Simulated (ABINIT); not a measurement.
# SiO2 (Ama2) in ABINIT: convergence with pawecutdg

Aim: find how far pawecutdg must go before the results for SiO2 settle, at BLYP. This setting moves, with any that are tied to it; all else stays.

Program: ABINIT 10.8.3 (patched build). These are calculated values, not measurements. Logs are shortened: lines on timing, memory, paths and dates and some standing lists are left out, and cuts for length are marked. The log counts tension as positive stress, the text compression.

## Step 1: Starting point

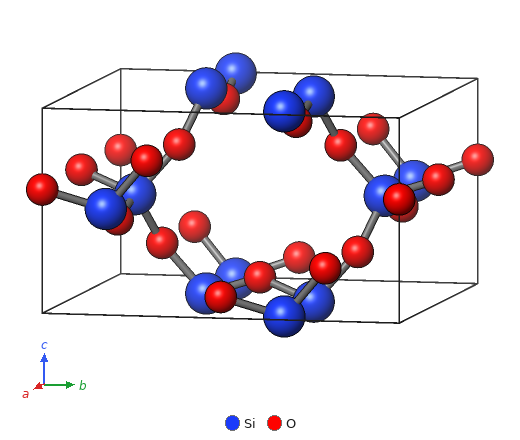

The structure, seen slightly off an axis (silicon blue, oxygen red).

The cell comes from a database or a generator and needn't be the stable form of this composition.

## Step 2: With pawecutdg 23.7

run.abi reads:

```
pp_dirpath "./"
pseudos "Si.GGA_PBE-JTH.xml, O.GGA_PBE-JTH.xml"

acell 3*1.0
rprim
    15.6413765738     0.0000000000     0.0000000000
     0.0000000000     8.3229925236     4.6884396209
     0.0000000000    -8.3229925236     4.6884396209
ntypat 2
znucl 14 8
natom 12
typat 1 1 1 1 2 2 2 2 2 2 2 2
xred
     0.0626709400     0.6597634300     0.3313265200
     0.5626709400     0.3313265200     0.6597634300
     0.4373290600     0.6597634300     0.3313265200
     0.9373290600     0.3313265200     0.6597634300
     0.9566802700     0.9680721200     0.5346744700
     0.5000000000     0.3965832200     0.3965832200
     0.0433197300     0.5346744700     0.9680721200
     0.7500000000     0.4263874800     0.7387680100
     0.4566802700     0.5346744700     0.9680721200
     0.2500000000     0.7387680100     0.4263874800
     0.5433197300     0.9680721200     0.5346744700
     0.0000000000     0.3965832200     0.3965832200
chkprim 0
chksymtnons 0
tolsym 1.0e-6

ecut 23.0
pawecutdg 23.7
pawxcdev 0
pawovlp 30

kptopt 1
ngkpt 3 4 4
nshiftk 1
shiftk 0.0 0.0 0.0

ixc -106131

nband 40
occopt 6
tsmear 0.1 eV

nstep 100
tolvrs 1.0e-9

iomode 3
prtwf 0
prtden 0
prteig 0
prtebands 0
prtvol 2
```

Potentials or basis: JTH PAW PBE v2.0.

Command:

```sh
$ mpirun --bind-to none -np 4 abinit run.abi > log 2>&1
```

Run time: 80 s. Hardware: 4 MPI ranks of Arm Neoverse V2, shared host; peak memory 0.6 GiB.

Results (log left out):

```
Free energy            : -3966.7708 eV
Pressure               : 4.6 GPa
Largest force          : 0.237 eV/Å
Band gap on the k mesh : 5.79 eV, direct
```

## Step 3: With pawecutdg 27.6

run.abi, as its differences from that of step 2:

```diff
@@ -30,3 +30,3 @@
 ecut 23.0
-pawecutdg 23.7
+pawecutdg 27.6
 pawxcdev 0
```

Potentials or basis: JTH PAW PBE v2.0.

Command:

```sh
$ mpirun --bind-to none -np 4 abinit run.abi > log 2>&1
```

It took 99 s on 4 MPI ranks of Arm Neoverse V2, shared host; peak memory 0.6 GiB.

The run converged. Its results:

```
Free energy            : -3966.7711 eV
Pressure               : 4.7 GPa
Largest force          : 0.217 eV/Å
Band gap on the k mesh : 5.79 eV, direct
```

## Step 4: With pawecutdg 34.5

run.abi, as its differences from that of step 3:

```diff
@@ -30,3 +30,3 @@
 ecut 23.0
-pawecutdg 27.6
+pawecutdg 34.5
 pawxcdev 0
```

Command:

```sh
$ mpirun --bind-to none -np 4 abinit run.abi > log 2>&1
```

Run time: 1.7 min. Hardware: 4 MPI ranks of Arm Neoverse V2, shared host; peak memory 0.72 GiB.

Results (log left out):

| Quantity | Value |
| --- | --- |
| Free energy | -3966.7689 eV |
| Pressure | 4.6 GPa |
| Largest force | 0.212 eV/Å |
| Band gap on the k mesh | 5.79 eV, direct |

## Step 5: With pawecutdg 41.4

run.abi, as its differences from that of step 4:

```diff
@@ -30,3 +30,3 @@
 ecut 23.0
-pawecutdg 34.5
+pawecutdg 41.4
 pawxcdev 0
```

Command:

```sh
$ mpirun --bind-to none -np 4 abinit run.abi > log 2>&1
```

Run time: 1.8 min. Hardware: 4 MPI ranks of Arm Neoverse V2, shared host; peak memory 0.8 GiB.

It converged, with:

* Free energy: -3966.7629 eV
* Pressure: 4.7 GPa
* Largest force: 0.213 eV/Å
* Band gap on the k mesh: 5.79 eV, direct

## Step 6: With pawecutdg 50.6

run.abi, as its differences from that of step 5:

```diff
@@ -30,3 +30,3 @@
 ecut 23.0
-pawecutdg 41.4
+pawecutdg 50.6
 pawxcdev 0
```

Potentials or basis: JTH PAW PBE v2.0.

Command:

```sh
$ mpirun --bind-to none -np 4 abinit run.abi > log 2>&1
```

Run time: 1.8 min. Hardware: 4 MPI ranks of Arm Neoverse V2, shared host; peak memory 0.88 GiB.

It converged, with:

```
Free energy            : -3966.7640 eV
Pressure               : 4.7 GPa
Largest force          : 0.210 eV/Å
Band gap on the k mesh : 5.79 eV, direct
```

## Step 7: With pawecutdg 62.1

run.abi, as its differences from that of step 6:

```diff
@@ -30,3 +30,3 @@
 ecut 23.0
-pawecutdg 50.6
+pawecutdg 62.1
 pawxcdev 0
```

Command:

```sh
$ mpirun --bind-to none -np 4 abinit run.abi > log 2>&1
```

Run time: 1.9 min. Hardware: 4 MPI ranks of Arm Neoverse V2, shared host; peak memory 1 GiB.

The run converged. Its results:

* Free energy: -3966.7638 eV
* Pressure: 4.7 GPa
* Largest force: 0.212 eV/Å
* Band gap on the k mesh: 5.79 eV, direct

## Step 8: With pawecutdg 75.9

run.abi, as its differences from that of step 7:

```diff
@@ -30,3 +30,3 @@
 ecut 23.0
-pawecutdg 62.1
+pawecutdg 75.9
 pawxcdev 0
```

Potentials or basis: JTH PAW PBE v2.0.

Command:

```sh
$ mpirun --bind-to none -np 4 abinit run.abi > log 2>&1
```

run.abo:

```text
.Version 10.8.3 of ABINIT
 Symmetries : space group Am a 2 (# 40); Bravais oC (1-face-center ortho.)
================================================================================
 Values of the parameters that define the memory need of the present run
     intxc =       0    ionmov =       0      iscf =      17    lmnmax =       8
     lnmax =       4     mgfft =      72  mpssoang =       2    mqgrid =    6135
     natom =      12  nloc_mem =       2    nspden =       1   nspinor =       1
    nsppol =       1      nsym =       4    n1xccc =       1    ntypat =       2
    occopt =       6   xclevel =       2
       mpw =        6440          nfft =      145800          nkpt =          14
Pmy_natom=         3
 PAW method is used; the additional fine FFT grid is defined by:
   mgfftf=       125    nfftf =    800000
================================================================================
================================================================================

--------------------------------------------------------------------------------
------------- Echo of variables that govern the present computation ------------
--------------------------------------------------------------------------------
 -outvars: echo values of preprocessed input variables --------
            acell      1.0000000000E+00  1.0000000000E+00  1.0000000000E+00 Bohr
              amu      2.80855000E+01  1.59994000E+01
          chkprim           0
      chksymtnons           0
             ecut      2.30000000E+01 Hartree
              ixc     -106131
         kptrlatt        3    0    0      0    4    0      0    0    4
          kptrlen      3.75075170E+01
            natom          12
            nband          40
[... 613 lines left out ...]

 -outvars: echo values of variables after computation  --------
            acell      1.0000000000E+00  1.0000000000E+00  1.0000000000E+00 Bohr
           etotal     -1.4577585852E+02
            fcart      1.6484634818E-04  2.0829807136E-04  7.3048155849E-05
                       1.6484634818E-04 -2.0829807136E-04  7.3048155849E-05
                      -1.6484634818E-04  2.0829807136E-04  7.3048155849E-05
                      -1.6484634818E-04 -2.0829807136E-04  7.3048155849E-05
                      -2.8213375902E-03 -2.6770565848E-03  1.7680322212E-04
                       7.2280144832E-20 -5.7360312965E-20 -4.1241745065E-03
                       2.8213375902E-03  2.6770565848E-03  1.7680322212E-04
                       7.2280144832E-20  2.7741842896E-04  3.6244717506E-03
                      -2.8213375902E-03  2.6770565848E-03  1.7680322212E-04
                       7.2280144832E-20 -2.7741842896E-04  3.6244717506E-03
                       2.8213375902E-03 -2.6770565848E-03  1.7680322212E-04
                       7.2280144832E-20 -5.7360312965E-20 -4.1241745065E-03
            rprim      1.5641376574E+01  0.0000000000E+00  0.0000000000E+00
                       0.0000000000E+00  8.3229925236E+00  4.6884396209E+00
                       0.0000000000E+00 -8.3229925236E+00  4.6884396209E+00
           strten     -1.5738485620E-04 -1.5563869213E-04 -1.6117019480E-04
                       0.0000000000E+00  0.0000000000E+00  0.0000000000E+00
           xangst      5.1873113217E-01  1.4465471525E+00  2.4589094291E+00
                       4.6572611444E+00 -1.4465471525E+00  2.4589094291E+00
                       3.6197988800E+00  1.4465471525E+00  2.4589094291E+00
                       7.7583288922E+00 -1.4465471525E+00  2.4589094291E+00
                       7.9185000189E+00  1.9088297247E+00  3.7283374327E+00
                       4.1385300122E+00  1.5002124855E-18  1.9678581527E+00
                       3.5856000545E-01 -1.9088297247E+00  3.7283374327E+00
                       6.2077950183E+00 -1.3758294284E+00  2.8907687145E+00
                       3.7799700067E+00 -1.9088297247E+00  3.7283374327E+00
                       2.0692650061E+00  1.3758294284E+00  2.8907687145E+00
                       4.4970900176E+00  1.9088297247E+00  3.7283374327E+00
                       0.0000000000E+00  1.5002124855E-18  1.9678581527E+00
             xred      6.2670940000E-02  6.5976343000E-01  3.3132652000E-01
                       5.6267094000E-01  3.3132652000E-01  6.5976343000E-01
                       4.3732906000E-01  6.5976343000E-01  3.3132652000E-01
                       9.3732906000E-01  3.3132652000E-01  6.5976343000E-01
                       9.5668027000E-01  9.6807212000E-01  5.3467447000E-01
                       5.0000000000E-01  3.9658322000E-01  3.9658322000E-01
                       4.3319730000E-02  5.3467447000E-01  9.6807212000E-01
                       7.5000000000E-01  4.2638748000E-01  7.3876801000E-01
                       4.5668027000E-01  5.3467447000E-01  9.6807212000E-01
                       2.5000000000E-01  7.3876801000E-01  4.2638748000E-01
                       5.4331973000E-01  9.6807212000E-01  5.3467447000E-01
                       0.0000000000E+00  3.9658322000E-01  3.9658322000E-01
 Calculation completed.
```

Wall time 2.1 min (4 MPI ranks of Arm Neoverse V2, shared host); peak memory 1.2 GiB.

Results:

- Free energy: -3966.7632 eV
- Pressure: 4.7 GPa
- Largest force: 0.212 eV/Å
- Band gap on the k mesh: 5.79 eV, direct

## Step 9: Summary

```tsv
pawecutdg	energy less the tightest run (meV/atom)	pressure (GPa)	largest force (eV/Å)	gap on the mesh (eV)	SCF cycles	CPU time (s)
23.7	-0.63	4.64	0.237	5.789	19	320
27.6	-0.66	4.71	0.217	5.790	24	400
34.5	-0.48	4.63	0.212	5.791	25	410
41.4	0.02	4.66	0.213	5.794	26	430
50.6	-0.07	4.67	0.210	5.794	26	440
62.1	-0.05	4.66	0.212	5.794	26	450
75.9	0.00	4.65	0.212	5.794	29	500
```

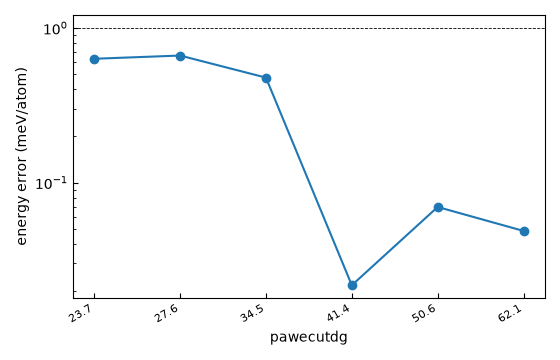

Size of the energy error against the tightest run, which is left out; errors under 0.01 meV/atom are drawn at 0.01, and the dashed line marks 1 meV/atom.

Against the tightest run, the energy stays within 1 meV/atom from 23.7 on; the pressure stays within 0.1 GPa from 23.7 on; the largest force stays within 0.005 eV/Å from 34.5 on; the gap on the mesh stays within 0.01 eV from 23.7 on. The tightest run that finished is the yardstick and may itself not be fully converged.

Caveats: the PAW data sets were made with another functional, which shifts forces and pressure a little; an odd mesh through Γ misses points on the zone boundary, where band edges often lie; the atomic spheres overlap.
